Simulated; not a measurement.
A periodic structure is given below.

```
Ir
1.0
     2.97149    0.00000    0.00000
    -1.48574    2.57338    0.00000
     0.00000    0.00000    4.64078
Ir
2
Direct
  0.66667 0.33333 0.75000
  0.33333 0.66667 0.25000
```

### Summarise the structure in words.

The element is iridium. Space group P6_3/mmc (No. 194), lattice primitive hexagonal. Its structure type: hexagonal close-packed (Mg type). The cell holds two atoms. Ir bonds to twelve Ir in an anticuboctahedral arrangement at 2.89 to 2.97 Å. The bonds build a three-dimensional framework.

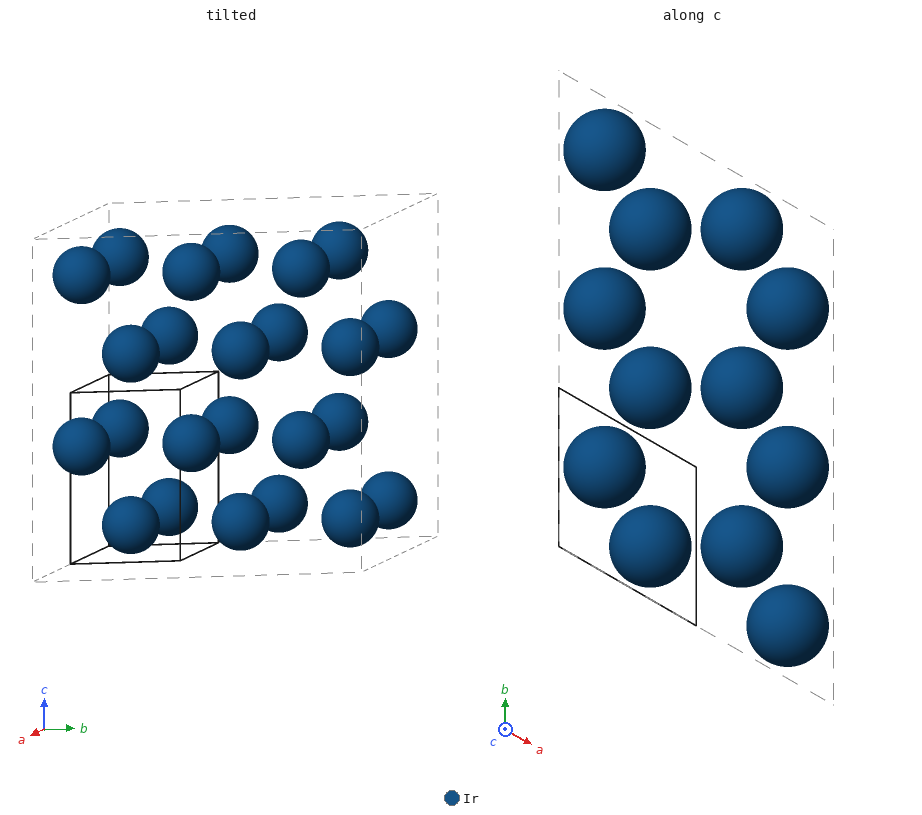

Structure drawing (spheres-only), viewed slightly off an axis and along the c axis. The drawing covers 2×3×2 cells, and the solid lines enclose one conventional unit cell.

Starting structure: a structure listed in the Materials Project. The cell was then strained or its atoms displaced on purpose. It was the input of a calculation with the program.

At this level of theory the cell isn't at rest (stretched, at -40 GPa), so its distances can differ from those at equilibrium, the more so the softer the solid.

The PBE single point behind this (2 atoms in its input) took 15 s (wall time) on one thread of AMD EPYC (Zen 3), with a peak memory of 0.43 GiB. Launch command: `dft run input.yaml --threads 1 --pin off --max-ram 2560MiB --backend cpu --events-out ev --progress --plain --runs-dir out`. The host was shared, so the time is rough. The program was a development build.
